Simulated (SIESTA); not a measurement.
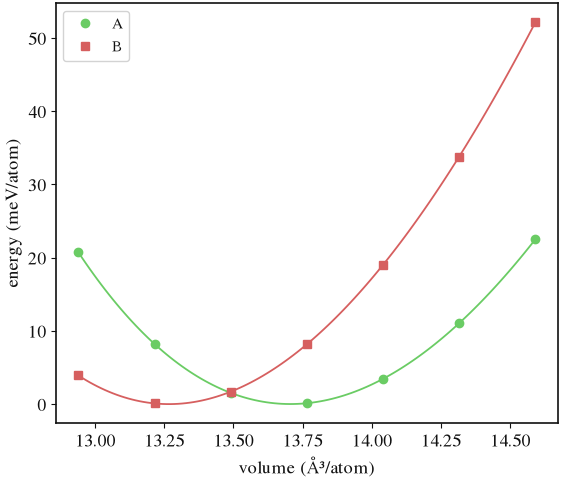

Plotted: energy against volume, with one curve for each functional, for Al₂O₃ (space group Pnnm). The labels are replaced by letters. In alphabetical order the cases are: LDA; PBEsol.

Calculation (SIESTA 5.4.2): DFT in numerical atomic orbitals with pseudopotentials, no spin polarisation; energies at scaled volumes of the given cell, shape and fractions fixed, counted from the fit's minimum, third-order Birch-Murnaghan fit. All runs: no spin polarisation.

k mesh 4×2×7; occupations Fermi–Dirac; smearing width 0.05 eV; potentials PseudoDojo 0.4 standard, converted to PSML, two zetas on semicore shells.

Which letter stands for which functional?

A: PBEsol; B: LDA.

Limits of the calculation: mulliken charges of long orbitals; the atomic fractions, and in a volume scan the shape, are frozen while scaling, which makes layered, chain and framework solids too stiff.

Cost: 13 of the runs behind this (SIESTA; inputs of 10 atoms) took 3.5 to 28 min of wall time each (median 3.9 min), on one thread of Arm Neoverse V2. The hosts were shared with other jobs, which can slow a run.
